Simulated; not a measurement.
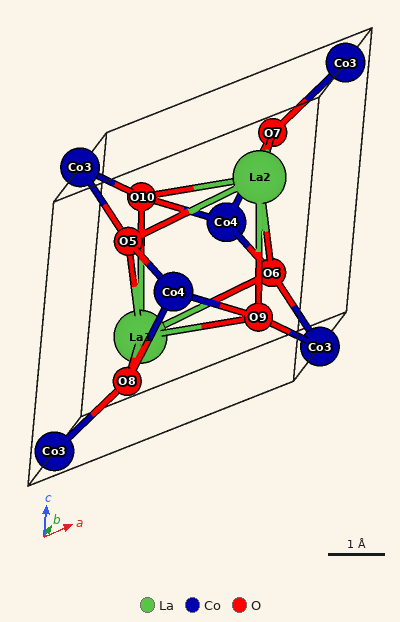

**Figure 1.** The structure (ball-and-stick view of the reduced cell, seen slightly off an axis; atoms are numbered from 1 in the order of the input).

# Band-structure calculation, with input and output: LaCoO$_{3}$ (part 1 of 2)

LaCoO$_{3}$ (10 atoms in the cell), computed with DFT, PBE0, plane waves, PAW, no spin polarisation.

The structure derives from a Materials Project entry. The geometry comes from this level: r2SCAN. Figures and captions count atoms from 1; the log counts them from 0 in places.

**The program's output**
```
Warning: output.stress: scf.convergence.dr2_threshold = 1e-7 eV (the SCF's general default) is looser than the 1e-9 eV advised for a printed stress (1e-10 eV for each atom of the cell: 10). What an SCF threshold leaves in a stress goes as its square root, and in the free energy as the threshold itself, and one threshold admits the most on a small cell: of the crystals measured, under no hybrid functional and no lock of the moments, on runs that ended without the residual-converged pass, on stresses that held no estimate of that error, the worst erred by over 100 MPa in a component at 1e-7 eV an atom and by under 5 at 1e-10. Set scf.convergence.dr2_threshold to 1e-9 eV or tighter. The threshold is an SCF's pass mark: one that does not reach it within its budget of iterations ends unconverged, or closes short of it on a stop that the run arms, and scf.convergence.dr2_threshold's page says what that costs each kind of run
Warning: output.stress: scf.exx.energy_threshold = 1e-6 eV is looser than the 1e-7 eV advised for a stress under a hybrid functional (1e-8 eV for each atom of the cell: 10). Every SCF of the exchange loop can meet its threshold on dr2 while the loop round them stops early: no threshold on dr2 bounds what that leaves in the stress. Set scf.exx.energy_threshold to 1e-7 eV or tighter. The threshold is the loop's pass mark: a loop that does not reach it within its budget of cycles ends unconverged, and scf.exx.energy_threshold's page has the law
scf.n_extra_bands = 6 over 46 filled bands (N_el = 92.0): the run solves 52 bands
Engine: dft, x86_64-unknown-linux-gnu
Pseudopotentials: kind: paw
Pseudopotential: La, paw, valence charge 11, recommended cutoff 420 eV (normal), La.paw
Pseudopotential: Co, paw, valence charge 17, recommended cutoff 420 eV (normal), Co.paw
Pseudopotential: O, paw, valence charge 6, recommended cutoff 420 eV (normal), O.paw
Functional definition: PBE0
  parameter a = 0.25
  parameter kappa = 0.804
  parameter beta = 0.06672455060314922
  exchange = (1 - a)*pbe_x(kappa = kappa, mu = beta*pi^2/3) + a*exact_x
  correlation = pbe_c(beta = beta)
davidson cushion auto → on  (no smearing: the cushion is to keep the highest requested band from converging to the state above it; pin scf.eigensolver.cushion to override)
Crystal: 10 atoms, lattice volume = 110.114 Å³
Basis set: ecut = 420 eV, 2133 PW (Γ), exchange–correlation on 72×72×72 points (8 copies of the dense FFT grid, shifted against one another)
Bands: 52, of which v1, the nominal top of the filled ones, is band 46 counted from 1 (45 counted from 0)
Symmetry: 4 space group operations
Space group: C2/c (ITA 15), of the structure as read, at distance tolerance 4.8e-5 Å
k-points: 24 of 64
Non-local potential: La, projectors of the file, l = 0: 3, l = 1: 2, l = 2: 2, l = 3: 3
Non-local potential: Co, projectors of the file, l = 0: 3, l = 1: 2, l = 2: 3, l = 3: 1
Non-local potential: O, projectors of the file, l = 0: 2, l = 1: 2, l = 2: 1
PAW form: soft (Blöchl's): semilocal exchange-correlation on the pseudo side does not see the compensation charge
PAW frozen core: La, regenerated for the run's functional, and the local potential with it (the file was generated under x = pbe(κ = 0.804, μ = 0.2195149727645171), c = pbe(β = 0.06672455060314922))
PAW frozen core: Co, regenerated for the run's functional, and the local potential with it (the file was generated under x = pbe(κ = 0.804, μ = 0.2195149727645171), c = pbe(β = 0.06672455060314922))
PAW frozen core: O, regenerated for the run's functional, and the local potential with it (the file was generated under x = pbe(κ = 0.804, μ = 0.2195149727645171), c = pbe(β = 0.06672455060314922))
PAW one-centre angular grid: La, 590 points (default); XC on 64 Gauss nodes
PAW one-centre angular grid: Co, 590 points (default); XC on 64 Gauss nodes
PAW one-centre angular grid: O, 110 points (default); XC on 64 Gauss nodes
Initial density: superposition of atomic densities (neutral atoms: chi_scale 0, normalization atom), corrected by the library's trained network
Initial wavefunctions: pseudopotential atomic-orbital guess
Functional: x = pbe(κ = 0.804, μ = 0.2195149727645171), c = pbe(β = 0.06672455060314922), warm-up for x = 0.75 pbe(κ = 0.804, μ = 0.2195149727645171) + 0.25 exact, c = pbe(β = 0.06672455060314922)
SCF iter   1: F=—  HF=-26164.368985 eV  |F-HF|=—  |Δ(HF+E_count)|=         —  Δρ=1.04e-2  dr2=2.99e-2  ethr=1.77e-3  ⟨swp⟩=4.9  Hψ=5887  notcnv=0
preconditioner: auto → none  [insulator: Δε(μ)=0.007 eV  Ē_g=9.773 eV  n_scr=26 (ndim 8)  ℏωp=30.0 eV  f_vac=0.000]
SCF iter   2: F=—  HF=-26164.380503 eV  |F-HF|=—  |Δ(HF+E_count)|=   1.15e-2  Δρ=1.10e-2  dr2=7.65e-2  ethr=3.25e-5  ⟨swp⟩=4.7  Hψ=4137  notcnv=0  defer=11
SCF iter   3: F=—  HF=-26164.387547 eV  |F-HF|=—  |Δ(HF+E_count)|=   7.04e-3  Δρ=1.28e-2  dr2=1.30e-1  ethr=3.25e-5  ⟨swp⟩=4.8  Hψ=3886  notcnv=0
iter 4 solved again at ethr=7.72e-7 eV; its pass at ethr=3.25e-5 eV (dr2=7.11e-4 eV) is discarded
SCF iter   4: F=—  HF=-26164.371730 eV  |F-HF|=—  |Δ(HF+E_count)|=   1.58e-2  Δρ=2.19e-3  dr2=7.56e-4  ethr=7.72e-7  ⟨swp⟩=5.2  Hψ=6958  notcnv=0  defer=1
SCF iter   5: F=—  HF=-26164.371829 eV  |F-HF|=—  |Δ(HF+E_count)|=   9.83e-5  Δρ=1.73e-4  dr2=1.57e-5  ethr=7.72e-7  ⟨swp⟩=2.1  Hψ=2764  notcnv=0  defer=1
SCF iter   6: F=—  HF=-26164.371831 eV  |F-HF|=—  |Δ(HF+E_count)|=   2.69e-6  Δρ=8.56e-5  dr2=3.82e-6  ethr=1.71e-8  ⟨swp⟩=5.4  Hψ=4097  notcnv=0  defer=29
SCF iter   7: F=—  HF=-26164.371832 eV  |F-HF|=—  |Δ(HF+E_count)|=   8.72e-7  Δρ=6.80e-5  dr2=5.03e-6  ethr=4.15e-9  ⟨swp⟩=6.0  Hψ=4420  notcnv=0  defer=4
SCF iter   8: F=—  HF=-26164.371831 eV  |F-HF|=—  |Δ(HF+E_count)|=   1.26e-6  Δρ=2.29e-5  dr2=5.91e-7  ethr=4.15e-9  ⟨swp⟩=4.7  Hψ=3282  notcnv=0  defer=22
SCF iter   9: F=-26164.371831 eV  HF=-26164.371831 eV  |F-HF|=2.07e-8  |Δ(HF+E_count)|=   1.21e-7  Δρ=7.68e-6  dr2=4.31e-8  ethr=6.42e-10  ⟨swp⟩=5.6  Hψ=3862  notcnv=0  defer=10
SCF 1 converged in 9 iterations: F = -26164.371831 eV  dr2 = 4.31e-8
  greatest PAW one-centre occupation: 1.000 electrons in one spin orbital (limit 2), on the Co atom at site 3 (counted from 0), in its partial waves of l = 0
Initial density: handed on by an earlier stage of this run
Initial wavefunctions: those handed on with the density
Functional: x = 0.75 pbe(κ = 0.804, μ = 0.2195149727645171) + 0.25 exact, c = pbe(β = 0.06672455060314922)
Frozen-core exchange: fock
iter 1 solved again at ethr=8.91e-4 eV; its pass at ethr=1.00e-1 eV (dr2=8.19e-1 eV) is discarded
SCF iter   1: F=—  HF=-26168.277020 eV  |F-HF|=—  |Δ(HF+E_count)|=         —  Δρ=3.19e-2  dr2=9.43e-1  ethr=8.91e-4  ⟨swp⟩=6.7  Hψ=6707  notcnv=0
preconditioner: auto → none  [insulator: Δε(μ)=2.871 eV  Ē_g=13.540 eV  n_scr=26 (ndim 8)  ℏωp=30.0 eV  f_vac=0.000]
SCF iter   2: F=—  HF=-26168.374754 eV  |F-HF|=—  |Δ(HF+E_count)|=   9.77e-2  Δρ=5.01e-2  dr2=1.93e0  ethr=8.91e-4  ⟨swp⟩=4.0  Hψ=4029  notcnv=0
SCF iter   3: F=—  HF=-26168.059166 eV  |F-HF|=—  |Δ(HF+E_count)|=   3.16e-1  Δρ=1.16e-2  dr2=1.76e-1  ethr=8.91e-4  ⟨swp⟩=3.0  Hψ=3059  notcnv=0
SCF iter   4: F=—  HF=-26168.562353 eV  |F-HF|=—  |Δ(HF+E_count)|=   5.03e-1  Δρ=8.53e-3  dr2=7.90e-2  ethr=6.84e-5  ⟨swp⟩=5.5  Hψ=3933  notcnv=0  defer=5
SCF iter   5: F=—  HF=-26168.543226 eV  |F-HF|=—  |Δ(HF+E_count)|=   1.91e-2  Δρ=1.38e-3  dr2=2.07e-2  ethr=6.75e-5  ⟨swp⟩=4.0  Hψ=3001  notcnv=0  defer=5
SCF iter   6: F=—  HF=-26168.602700 eV  |F-HF|=—  |Δ(HF+E_count)|=   5.95e-2  Δρ=5.59e-3  dr2=3.12e-2  ethr=1.07e-6  ⟨swp⟩=6.2  Hψ=5093  notcnv=0  defer=24
SCF iter   7: F=—  HF=-26168.609032 eV  |F-HF|=—  |Δ(HF+E_count)|=   6.33e-3  Δρ=3.78e-3  dr2=1.19e-2  ethr=1.07e-6  ⟨swp⟩=5.6  Hψ=4656  notcnv=0  defer=28
SCF iter   8: F=—  HF=-26168.615513 eV  |F-HF|=—  |Δ(HF+E_count)|=   6.48e-3  Δρ=2.70e-3  dr2=6.23e-3  ethr=1.07e-6  ⟨swp⟩=6.1  Hψ=4921  notcnv=0  defer=6
SCF iter   9: F=—  HF=-26168.615098 eV  |F-HF|=—  |Δ(HF+E_count)|=   4.16e-4  Δρ=2.17e-3  dr2=3.72e-3  ethr=1.07e-6  ⟨swp⟩=4.9  Hψ=3467  notcnv=0  defer=30
SCF iter  10: F=—  HF=-26168.614999 eV  |F-HF|=—  |Δ(HF+E_count)|=   9.82e-5  Δρ=4.93e-4  dr2=5.48e-4  ethr=1.07e-6  ⟨swp⟩=4.9  Hψ=3648  notcnv=0  defer=28
SCF iter  11: F=-26168.615558 eV  HF=-26168.615656 eV  |F-HF|=9.82e-5  |Δ(HF+E_count)|=   6.57e-4  Δρ=3.14e-4  dr2=8.68e-5  ethr=2.23e-7  ⟨swp⟩=4.8  Hψ=3527  notcnv=0  defer=28
SCF 2 stopped early in 11 iterations: F = -26168.615558 eV  dr2 = 8.68e-5
  Residual-converged pass: ⟨swp⟩=5.6  Hψ=5035  notcnv=0  max |occ|·‖R‖ = 6.5e-6 eV (tolerance 6.7e-6 eV)  dr2=8.62e-5  dr2_onsite=1.70e-5  max |Δocc| = 0.0e0
  greatest PAW one-centre occupation: 1.001 electrons in one spin orbital (limit 2), on the Co atom at site 3 (counted from 0), in its partial waves of l = 1
hybrid outer 1: dexx = +8.727e-1 eV, tail = 1.43e-3 eV
Frozen-core exchange: fock
SCF iter   1: F=—  HF=-26168.614684 eV  |F-HF|=—  |Δ(HF+E_count)|=         —  Δρ=2.10e-4  dr2=4.15e-5  ethr=7.79e-6  ⟨swp⟩=6.2  Hψ=3252  notcnv=0
preconditioner: auto → none  [insulator: Δε(μ)=3.428 eV  Ē_g=13.415 eV  n_scr=26 (ndim 8)  ℏωp=30.0 eV  f_vac=0.000]
SCF iter   2: F=—  HF=-26168.614718 eV  |F-HF|=—  |Δ(HF+E_count)|=   3.38e-5  Δρ=1.69e-4  dr2=2.19e-5  ethr=4.29e-8  ⟨swp⟩=6.1  Hψ=4897  notcnv=0  defer=11
SCF iter   3: F=—  HF=-26168.614718 eV  |F-HF|=—  |Δ(HF+E_count)|=   1.63e-7  Δρ=7.31e-5  dr2=3.04e-6  ethr=2.15e-8  ⟨swp⟩=4.2  Hψ=3337  notcnv=0  defer=41
SCF iter   4: F=—  HF=-26168.614718 eV  |F-HF|=—  |Δ(HF+E_count)|=   3.18e-7  Δρ=4.14e-5  dr2=7.92e-7  ethr=2.88e-9  ⟨swp⟩=5.0  Hψ=3476  notcnv=0  defer=53
SCF iter   5: F=—  HF=-26168.614719 eV  |F-HF|=—  |Δ(HF+E_count)|=   5.94e-7  Δρ=2.65e-5  dr2=7.00e-7  ethr=6.67e-10  ⟨swp⟩=5.4  Hψ=4098  notcnv=0  defer=36
SCF iter   6: F=—  HF=-26168.614719 eV  |F-HF|=—  |Δ(HF+E_count)|=   6.62e-8  Δρ=1.25e-5  dr2=1.00e-7  ethr=6.67e-10  ⟨swp⟩=4.9  Hψ=3497  notcnv=0  defer=38
SCF iter   7: F=—  HF=-26168.614719 eV  |F-HF|=—  |Δ(HF+E_count)|=   9.53e-8  Δρ=1.40e-5  dr2=2.18e-7  ethr=8.74e-11  ⟨swp⟩=5.5  Hψ=4676  notcnv=0  defer=31
SCF iter   8: F=—  HF=-26168.614719 eV  |F-HF|=—  |Δ(HF+E_count)|=   6.21e-8  Δρ=7.30e-6  dr2=5.57e-8  ethr=8.74e-11  ⟨swp⟩=3.9  Hψ=3002  notcnv=0  defer=38
SCF iter   9: F=—  HF=-26168.614719 eV  |F-HF|=—  |Δ(HF+E_count)|=   1.60e-8  Δρ=1.18e-6  dr2=6.59e-10  ethr=5.88e-11  ⟨swp⟩=4.7  Hψ=3668  notcnv=0  defer=36
SCF iter  10: F=-26168.614719 eV  HF=-26168.614719 eV  |F-HF|=2.18e-10  |Δ(HF+E_count)|=  4.66e-10  Δρ=5.59e-7  dr2=2.41e-10  ethr=3.33e-12 (applied; sched 1.00e-12)  ⟨swp⟩=10.7  Hψ=3787  notcnv=0
SCF 3 converged in 10 iterations: F = -26168.614719 eV  dr2 = 2.41e-10
  Residual-converged pass: ⟨swp⟩=4.0  Hψ=3916  notcnv=0  max |occ|·‖R‖ = 2.6e-7 eV (tolerance 2.7e-7 eV)  dr2=2.23e-10  dr2_onsite=4.85e-11  max |Δocc| = 0.0e0
  greatest PAW one-centre occupation: 1.001 electrons in one spin orbital (limit 2), on the Co atom at site 2 (counted from 0), in its partial waves of l = 1
hybrid outer 2: dexx = +3.694e-5 eV, tail = 1.06e-6 eV, Δε = 2.20e-2 eV (about 1.24e-3 eV left of the loop's levels), ΔF = 1.54e-2 eV/Å (tail 2.67e-3)
Frozen-core exchange: fock
SCF iter   1: F=—  HF=-26168.614718 eV  |F-HF|=—  |Δ(HF+E_count)|=         —  Δρ=7.88e-6  dr2=8.44e-8  ethr=5.74e-9  ⟨swp⟩=9.4  Hψ=3070  notcnv=0
preconditioner: auto → none  [insulator: Δε(μ)=3.426 eV  Ē_g=13.412 eV  n_scr=26 (ndim 8)  ℏωp=30.0 eV  f_vac=0.000]
SCF iter   2: F=—  HF=-26168.614719 eV  |F-HF|=—  |Δ(HF+E_count)|=   8.90e-8  Δρ=7.32e-6  dr2=2.31e-8  ethr=5.40e-11  ⟨swp⟩=5.6  Hψ=4564  notcnv=0  defer=34
SCF iter   3: F=—  HF=-26168.614719 eV  |F-HF|=—  |Δ(HF+E_count)|=   2.56e-8  Δρ=4.34e-6  dr2=1.06e-8  ethr=1.16e-11  ⟨swp⟩=5.5  Hψ=3838  notcnv=0  defer=36
SCF iter   4: F=—  HF=-26168.614719 eV  |F-HF|=—  |Δ(HF+E_count)|=   2.06e-8  Δρ=6.28e-6  dr2=2.86e-8  ethr=5.21e-12  ⟨swp⟩=6.3  Hψ=4528  notcnv=0  defer=24
SCF iter   5: F=—  HF=-26168.614719 eV  |F-HF|=—  |Δ(HF+E_count)|=   4.50e-9  Δρ=2.53e-6  dr2=4.62e-9  ethr=5.21e-12  ⟨swp⟩=5.8  Hψ=4223  notcnv=0  defer=25
SCF iter   6: F=-26168.614719 eV  HF=-26168.614719 eV  |F-HF|=1.54e-9  |Δ(HF+E_count)|=  4.98e-10  Δρ=1.34e-6  dr2=1.66e-9  ethr=4.42e-12  ⟨swp⟩=5.4  Hψ=3758  notcnv=0  defer=26
SCF 4 converged in 6 iterations: F = -26168.614719 eV  dr2 = 1.66e-9
  Residual-converged pass: ⟨swp⟩=4.0  Hψ=3882  notcnv=0  max |occ|·‖R‖ = 2.5e-7 eV (tolerance 2.7e-7 eV)  dr2=1.72e-9  dr2_onsite=1.82e-10  max |Δocc| = 0.0e0
```

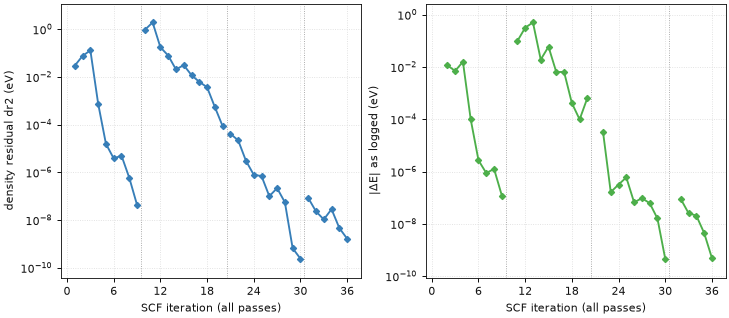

**Figure 2.** Convergence of the self-consistent field: density residual dr2 and size of the energy change against the SCF iteration. The run starts with a semilocal functional; after that each stretch between dotted lines is one SCF of the hybrid functional between two exact rebuilds of the exchange operator by the outer loop. Early passes are stopped at a loose threshold. The passes take 9, 11, 10 and 6 iterations.

```
hybrid outer 3: dexx = +3.941e-7 eV, tail = 4.87e-9 eV, Δε = 6.43e-4 eV (about 7.63e-5 eV left of the loop's levels), ΔF = 7.28e-5 eV/Å (tail 1.01e-4)
NSCF: frozen V_eff on 8 k-points
hybrid SCF converged: 3 outer / 27 inner (+9 warm-up), last move |dexx| = 3.94e-7 eV, tail = 4.87e-9 eV
Stability not checked: this state was not tested for a lower state beside it, because the functional holds exact exchange (a hybrid, or Hartree-Fock), whose exchange loop this test does not read (fock_operator; see scf.lower_state_search)
Free energy (F): -26168.614719 eV
Frozen-core exchange: fock
Harris-Foulkes:  -26168.614719 eV  (|F-HF|=1.54e-9)
Internal energy: -26168.614719 eV  (E = F + TS)
E sigma→0 (E₀):  -26168.614719 eV
Fermi energy:    11.373746 eV
--- Per-component energies (eV) ---
  E_band       = -745.811509
  E_kinetic    = 2344.333885
  E_local      = -9798.618676  (includes V_loc(G=0)·N_el)
  E_nonlocal   = 1377.557662
  E_hartree    = 4080.725754
  E_xc         = -804.890287
  E_vxc        = -983.722375  (∫ρ·V_xc dr)
  E_exx        = -369.524505  (= α·E_x^exact, valence–valence)
  E_paw        = -14675.905866  (= ΣΔE_a)
  E_vpaw       = -1107.778594  (= ΣTr[D̂ρ^β])
  E_aug_tail   = 0.014358  (compensation charges beyond the density's cutoff)
  E_ewald      = -8321.371336
  E_core_change = -0.935705  (= ΣΔE_core)
  E_smearing   = -0.000000  (= −TS)
  E_closure    = -0.000002  (closes the sum)
  Σ components = -26168.614719   (vs F -26168.614719, Δ=3.64e-12)
--- Forces (eV/Å), atoms counted from 1 ---
  atom   1  La     0.00000000     0.00033815    -0.00000000
  atom   2  La     0.00000000    -0.00033815     0.00000000
  atom   3  Co     0.00000000    -0.00000000     0.00000000
  atom   4  Co    -0.00000000     0.00000000     0.00000000
  atom   5  O      0.00953609     0.01585544     0.02590838
  atom   6  O     -0.00953609    -0.01585544    -0.02590838
  atom   7  O     -0.00953609     0.01585544    -0.02590838
  atom   8  O      0.00953609    -0.01585544     0.02590838
  atom   9  O      0.00000000    -0.03173610     0.00000000
  atom  10  O      0.00000000     0.03173610    -0.00000000
  max |Σ_I F_I| component: 0.00e0 eV/Å
--- Stress (GPa, compression-positive) ---
       -1.944559       0.000000      -0.204755
        0.000000      -2.506374       0.000000
       -0.204755       0.000000      -2.432005
  P = ⅓ Tr σ = -2.2943 GPa (-22.943 kbar)
--- Band table (eV; the first three rows and the last of 24) ---
```

Cost: the PBE0 single point behind this (10 atoms in its input) took 3.5 min on 4 threads of Intel Xeon Platinum 8259CL (Skylake/Cascade Lake), with a peak memory of 3 GiB. Launch command: `dft run input.yaml --threads 4 --pin off --max-ram 7372MiB --backend cpu --events-out ev --progress --plain --runs-dir out`. The host was shared, so the time is rough. The program was a development build.
